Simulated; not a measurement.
## What a change does: band-structure calculation on PtSe2

System: PtSe2 (P-3m1, 3 atoms in the cell).
Method of run 1: DFT, PBE, all-electron datasets made for the crystal, no spin polarisation.

The structure derives from an entry of the Crystallography Open Database. Text and figures count atoms from 1; the logs count them from 0 in places.

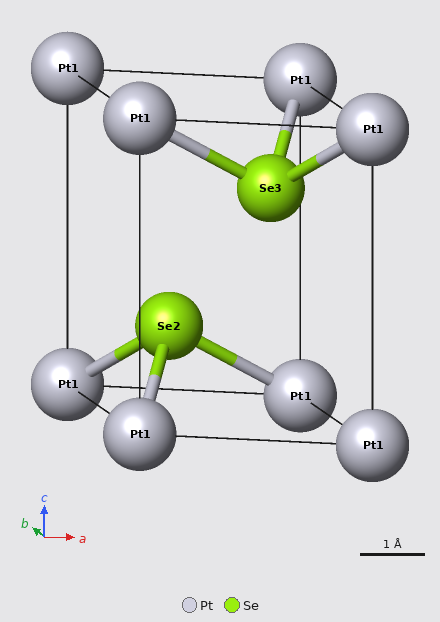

Fig. 1: The structure (ball-and-stick view of the cell of the calculation, seen slightly off an axis; atoms are numbered from 1 in the order of the input).

### Input, run 1
```yaml
crystal:
  lattice:
    - [3.7240006046, 0.0, 0.0]
    - [-1.8620003023, 3.2250791273, 0.0]
    - [0.0, 0.0, 5.062]
  atoms:
    - { symbol: Pt, position: [0.0, 0.0, 0.0] }
    - { symbol: Se, position: [0.3333333333, 0.6666666667, 0.25] }
    - { symbol: Se, position: [0.6666666667, 0.3333333333, 0.75] }
kpoints:
  mp_grid: { grid: [10, 10, 7] }
  band_path:
    path:
      - [0.0, 0.0, 0.0]
      - [0.5, 0.0, 0.0]
      - [0.3333333333, 0.3333333333, 0.0]
      - [0.0, 0.0, 0.0]
      - [0.0, 0.0, 0.5]
      - [0.5, 0.0, 0.5]
      - [0.3333333333, 0.3333333333, 0.5]
      - [0.0, 0.0, 0.5]
      - [0.5, 0.0, 0.5]
    npoints: 8
scf:
  occupations: { method: tetrahedron }
hamiltonian:
  xc: pbe
  pseudopotentials: { kind: all_electron, datasets: crystal }
output:
  forces: true
  stress: true
  eigenvalues: true
  efg: { contact_densities: true }
```

Launched with:
```bash
dft run input.yaml --threads 1 --pin off --max-ram 3072MiB --backend cpu --events-out ev --progress --plain --runs-dir out
```

Hardware: 1 thread of an x86-64 CPU, shared host.

### Output, shortened to warnings, some set-up lines, iterations and results (run 1)
```
Warning: output.forces, output.stress, relax.cell or npt_langevin: where a Kohn–Sham band that disperses or a degenerate level is filled in part under the method tetrahedron, the forces or the stress that this run publishes need not agree with its energy (scf.occupations.method in the input reference, under Limitations); prefer a smearing scheme for the forces or the stress
Basis set: ecut = 360 eV, 939 PW (Γ), exchange–correlation on 48×48×64 points (8 copies of the dense FFT grid, shifted against one another)
Symmetry: 12 space group operations
k-points: 80 of 700
Initial density: superposition of atomic densities (neutral atoms: chi_scale 0, normalization atom)
[...]
SCF iter   1: F=—  HF=-633210.505785 eV  |F-HF|=—  |Δ(HF+E_count)|=         —  Δρ=8.41e-2  dr2=4.90e0  ethr=8.72e-3  ⟨swp⟩=2.9  Hψ=12746  notcnv=0
SCF iter   2: F=—  HF=-633209.734890 eV  |F-HF|=—  |Δ(HF+E_count)|=   7.71e-1  Δρ=2.12e-2  dr2=1.33e-1  ethr=2.63e-4  ⟨swp⟩=2.7  Hψ=11009  notcnv=0  defer=1
SCF iter   3: F=—  HF=-633209.726775 eV  |F-HF|=—  |Δ(HF+E_count)|=   8.12e-3  Δρ=1.24e-2  dr2=6.22e-2  ethr=2.63e-4  ⟨swp⟩=2.1  Hψ=5286  notcnv=0  defer=1
SCF iter   4: F=—  HF=-633209.738214 eV  |F-HF|=—  |Δ(HF+E_count)|=   1.14e-2  Δρ=4.32e-3  dr2=2.11e-2  ethr=1.24e-4  ⟨swp⟩=2.7  Hψ=5919  notcnv=0
SCF iter   5: F=—  HF=-633209.737825 eV  |F-HF|=—  |Δ(HF+E_count)|=   3.89e-4  Δρ=2.17e-3  dr2=3.39e-3  ethr=4.22e-5  ⟨swp⟩=2.0  Hψ=11185  notcnv=0
SCF iter   6: F=—  HF=-633209.738045 eV  |F-HF|=—  |Δ(HF+E_count)|=   2.21e-4  Δρ=7.56e-4  dr2=6.60e-4  ethr=6.78e-6  ⟨swp⟩=2.4  Hψ=5311  notcnv=0  defer=1
SCF iter   7: F=—  HF=-633209.738221 eV  |F-HF|=—  |Δ(HF+E_count)|=   1.75e-4  Δρ=2.50e-4  dr2=9.40e-5  ethr=1.32e-6  ⟨swp⟩=3.1  Hψ=6856  notcnv=0  defer=1
SCF iter   8: F=—  HF=-633209.738164 eV  |F-HF|=—  |Δ(HF+E_count)|=   5.68e-5  Δρ=9.97e-5  dr2=8.31e-6  ethr=1.88e-7  ⟨swp⟩=3.1  Hψ=6181  notcnv=0  defer=1
SCF iter   9: F=—  HF=-633209.738180 eV  |F-HF|=—  |Δ(HF+E_count)|=   1.65e-5  Δρ=1.98e-5  dr2=4.64e-7  ethr=1.66e-8  ⟨swp⟩=3.2  Hψ=7523  notcnv=0  defer=3
SCF iter  10: F=—  HF=-633209.738213 eV  |F-HF|=—  |Δ(HF+E_count)|=   3.30e-5  Δρ=1.49e-4  dr2=1.88e-5  ethr=9.29e-10  ⟨swp⟩=4.1  Hψ=7200  notcnv=0  defer=3
SCF iter  11: F=-633209.738182 eV  HF=-633209.738182 eV  |F-HF|=1.35e-8  |Δ(HF+E_count)|=   3.12e-5  Δρ=8.93e-6  dr2=7.97e-8  ethr=9.29e-10  ⟨swp⟩=4.0  Hψ=7084  notcnv=0  …
SCF 1 converged in 11 iterations: F = -633209.738183 eV  dr2 = 7.97e-8
  Residual-converged pass: ⟨swp⟩=3.8  Hψ=9423  notcnv=0  reapply=74  max |occ|·‖R‖ = 6.4e-6 eV (tolerance 6.5e-6 eV)  dr2=7.66e-8  dr2_onsite=2.18e-8  max |Δocc| = 8.9e-10
NSCF: frozen V_eff on 65 k-points
SCF converged after 11 iterations
Stability not checked: this state was not tested for a lower state beside it, because cold or Methfessel-Paxton smearing, or corrected tetrahedra, fill the levels in a way that the test cannot read (fill_not_monotonic; see scf.lower_state_search)
Free energy (F): -633209.738183 eV
Harris-Foulkes:  -633209.738183 eV  (|F-HF|=1.35e-8)
Internal energy: -633209.738185 eV  (E = F + TS)
E sigma→0 (E₀):  -633209.738183 eV
Entropy (-TS):   0.000002 eV (0.001 meV/atom)
Past the cutoff: the bands carry plane waves up to 1.75 times it, of which those up to 1.5 times it add -0.000483 eV an atom, each by itself; the spheres take 0.000371 eV an atom off the energy for waves past 1.75 times it
By the cutoff:   a pressure is off by up to 0.008 GPa (1.2 times the spheres' own share and the shells' term, over an atom's volume, and 0.004 GPa: a bound that held against runs at twice the plane waves)
Past the cutoffs: a stress includes 0.0023 GPa for waves and charges beyond them, in addition to the slope of what the spheres take
In the spheres:  the bands' charges fall short by 1.0e-5 e at most (sound up to 1e-3), those of shells solved beside the bands by 9.5e-9 e (sound up to 5e-4)
Fermi energy:    15.231425 eV
--- Per-component energies (eV) ---
  E_band       = -866.645792
  E_kinetic    = 671.738537
  E_local      = -13760.985029  (includes V_loc(G=0)·N_el)
  E_nonlocal   = -2450.355858
  E_hartree    = 6719.156781
  E_xc         = -292.439300
  E_vxc        = -377.144004  (∫ρ·V_xc dr)
  E_paw        = -651611.847962  (= ΣΔE_a)
  E_vpaw       = -36077.151259  (= ΣTr[D̂ρ^β])
  E_ewald      = -10173.967920
  E_smearing   = 0.000002  (= −TS)
  E_closure    = 37688.962568  (closes the sum)
  Σ components = -633209.738183   (vs F -633209.738183, Δ=0.00e0)
  The terms above E_closure are by the made datasets' own strengths, without shells solved beside the bands.
--- Forces (eV/Å), atoms counted from 1 ---
  atom   1  Pt    -0.00000000     0.00000000     0.00000000
  atom   2  Se     0.00000000    -0.00000000     0.54872649
  atom   3  Se    -0.00000000     0.00000000    -0.54872649
  max |Σ_I F_I| component: 4.63e-18 eV/Å
--- Stress (GPa, compression-positive) ---
        7.915867       0.000000       0.000000
        0.000000       7.915867       0.000000
        0.000000       0.000000       6.148099
  P = ⅓ Tr σ = 7.3266 GPa (73.266 kbar)
  It holds what live shells' own plane waves past their cutoff add
[...]
```

The input of run 2 differs as follows (lines with − go, lines with + come):
```diff
-  occupations: { method: tetrahedron }
+  occupations: { method: fermi_dirac, width: 0.05 }
```

What does this change do to the results?

The energy of run 2 (smearing taken to zero) is 0.35 meV per atom lower, which measures how much it depends on this numerical setting. The SCF takes 10 iterations against 11.

### Output, shortened to warnings, some set-up lines, iterations and results (run 2)
```
Basis set: ecut = 360 eV, 939 PW (Γ), exchange–correlation on 48×48×64 points (8 copies of the dense FFT grid, shifted against one another)
Symmetry: 12 space group operations
k-points: 80 of 700
Initial density: superposition of atomic densities (neutral atoms: chi_scale 0, normalization atom)
[...]
SCF iter   1: F=—  HF=-633210.505661 eV  |F-HF|=—  |Δ(HF+E_count)|=         —  Δρ=8.40e-2  dr2=4.88e0  ethr=8.74e-3  ⟨swp⟩=3.9  Hψ=11978  notcnv=0
SCF iter   2: F=—  HF=-633209.738737 eV  |F-HF|=—  |Δ(HF+E_count)|=   7.67e-1  Δρ=2.10e-2  dr2=1.37e-1  ethr=2.70e-4  ⟨swp⟩=3.1  Hψ=10365  notcnv=0  defer=35
SCF iter   3: F=—  HF=-633209.727713 eV  |F-HF|=—  |Δ(HF+E_count)|=   1.10e-2  Δρ=1.19e-2  dr2=4.79e-2  ethr=2.70e-4  ⟨swp⟩=2.8  Hψ=4872  notcnv=0  defer=33
SCF iter   4: F=—  HF=-633209.739098 eV  |F-HF|=—  |Δ(HF+E_count)|=   1.14e-2  Δρ=3.69e-3  dr2=1.10e-2  ethr=9.58e-5  ⟨swp⟩=3.4  Hψ=6166  notcnv=0  defer=10
SCF iter   5: F=—  HF=-633209.741269 eV  |F-HF|=—  |Δ(HF+E_count)|=   2.17e-3  Δρ=1.57e-3  dr2=1.77e-3  ethr=2.20e-5  ⟨swp⟩=2.1  Hψ=9979  notcnv=0  defer=4
SCF iter   6: F=—  HF=-633209.741268 eV  |F-HF|=—  |Δ(HF+E_count)|=   2.58e-7  Δρ=4.35e-4  dr2=1.32e-4  ethr=3.54e-6  ⟨swp⟩=2.1  Hψ=4999  notcnv=0  defer=5
SCF iter   7: F=—  HF=-633209.741339 eV  |F-HF|=—  |Δ(HF+E_count)|=   7.08e-5  Δρ=1.55e-4  dr2=2.55e-5  ethr=2.63e-7  ⟨swp⟩=3.2  Hψ=5335  notcnv=0  defer=2
SCF iter   8: F=—  HF=-633209.741343 eV  |F-HF|=—  |Δ(HF+E_count)|=   4.36e-6  Δρ=4.64e-5  dr2=1.47e-6  ethr=5.09e-8  ⟨swp⟩=3.0  Hψ=5047  notcnv=0  defer=2
SCF iter   9: F=—  HF=-633209.741344 eV  |F-HF|=—  |Δ(HF+E_count)|=   1.01e-6  Δρ=2.14e-5  dr2=3.59e-7  ethr=2.93e-9  ⟨swp⟩=4.0  Hψ=5976  notcnv=0  defer=2
SCF iter  10: F=-633209.741344 eV  HF=-633209.741344 eV  |F-HF|=3.84e-9  |Δ(HF+E_count)|=   2.46e-8  Δρ=3.02e-6  dr2=5.59e-9  ethr=7.18e-10  ⟨swp⟩=3.3  Hψ=5192  notcnv=0  …
SCF 1 converged in 10 iterations: F = -633209.741345 eV  dr2 = 5.59e-9
  Residual-converged pass: ⟨swp⟩=4.3  Hψ=6544  notcnv=0  max |occ|·‖R‖ = 6.4e-6 eV (tolerance 6.5e-6 eV)  dr2=5.40e-9  dr2_onsite=3.08e-9  max |Δocc| = 1.1e-9
NSCF: frozen V_eff on 65 k-points
SCF converged after 10 iterations
Free energy (F): -633209.741345 eV
Harris-Foulkes:  -633209.741345 eV  (|F-HF|=3.84e-9)
Internal energy: -633209.737117 eV  (E = F + TS)
E sigma→0 (E₀):  -633209.739231 eV
Entropy (-TS):   -0.004228 eV (-1.409 meV/atom)
Past the cutoff: the bands carry plane waves up to 1.75 times it, of which those up to 1.5 times it add -0.000483 eV an atom, each by itself; the spheres take 0.000371 eV an atom off the energy for waves past 1.75 times it
By the cutoff:   a pressure is off by up to 0.008 GPa (1.2 times the spheres' own share and the shells' term, over an atom's volume, and 0.004 GPa: a bound that held against runs at twice the plane waves)
Past the cutoffs: a stress includes 0.0023 GPa for waves and charges beyond them, in addition to the slope of what the spheres take
In the spheres:  the bands' charges fall short by 1.0e-5 e at most (sound up to 1e-3), those of shells solved beside the bands by 9.3e-9 e (sound up to 5e-4)
Fermi energy:    15.158360 eV
--- Per-component energies (eV) ---
  E_band       = -866.696380
  E_kinetic    = 671.798237
  E_local      = -13761.353306  (includes V_loc(G=0)·N_el)
  E_nonlocal   = -2449.861379
  E_hartree    = 6719.511345
  E_xc         = -292.471375
  E_vxc        = -377.186874  (∫ρ·V_xc dr)
  E_paw        = -651611.479965  (= ΣΔE_a)
  E_vpaw       = -36077.196503  (= ΣTr[D̂ρ^β])
  E_ewald      = -10173.967920
  E_smearing   = -0.004228  (= −TS)
  E_closure    = 37688.087245  (closes the sum)
  Σ components = -633209.741345   (vs F -633209.741345, Δ=0.00e0)
  The terms above E_closure are by the made datasets' own strengths, without shells solved beside the bands.
--- Forces (eV/Å), atoms counted from 1 ---
  atom   1  Pt    -0.00000000    -0.00000000     0.00000000
  atom   2  Se     0.00000000    -0.00000000     0.56321770
  atom   3  Se    -0.00000000     0.00000000    -0.56321770
  max |Σ_I F_I| component: 2.11e-30 eV/Å
--- Stress (GPa, compression-positive) ---
        7.993673       0.000000       0.000000
        0.000000       7.993673      -0.000000
        0.000000       0.000000       5.974470
  P = ⅓ Tr σ = 7.3206 GPa (73.206 kbar)
  It holds what live shells' own plane waves past their cutoff add
--- PAW observables at the nuclei: V_zz in 10²¹ V/m², potentials from the cell's mean, atoms counted from 1 ---
  atom   1  Pt V_zz =    +9.138478   η = 0.0000   by run symmetry: allowed
            electrostatic potential = -16114.501189 V   contact ρ = 12077629.009369 e/Å³
[...]
```

### The two runs side by side

| quantity | run 1 | run 2 |
| --- | --- | --- |
| outcome | converged | converged |
| free energy per atom (eV) | −211069.9127 | −211069.9138 |
| energy per atom, smearing taken to zero (eV) | −211069.9127 | −211069.9131 |
| pressure (GPa) | 7.33 | 7.32 |
| largest force (eV/Å) | 0.549 | 0.563 |
| SCF iterations | 11 | 10 |
| irreducible k-points | 80 | 80 |
| plane waves at Γ | 939 | 939 |
| wall time (shared host) | 47 s | 45 s |

For both runs: Spin–orbit coupling is left out, which matters for Pt. The cell is under a pressure of 7.3 GPa at this level, so it is not at its volume of zero pressure. For run 1: Warnings: the field gradients leave out spin–orbit coupling; forces and stress from tetrahedron occupations may miss the slope of the energy. For run 2: Warnings: the field gradients leave out spin–orbit coupling.
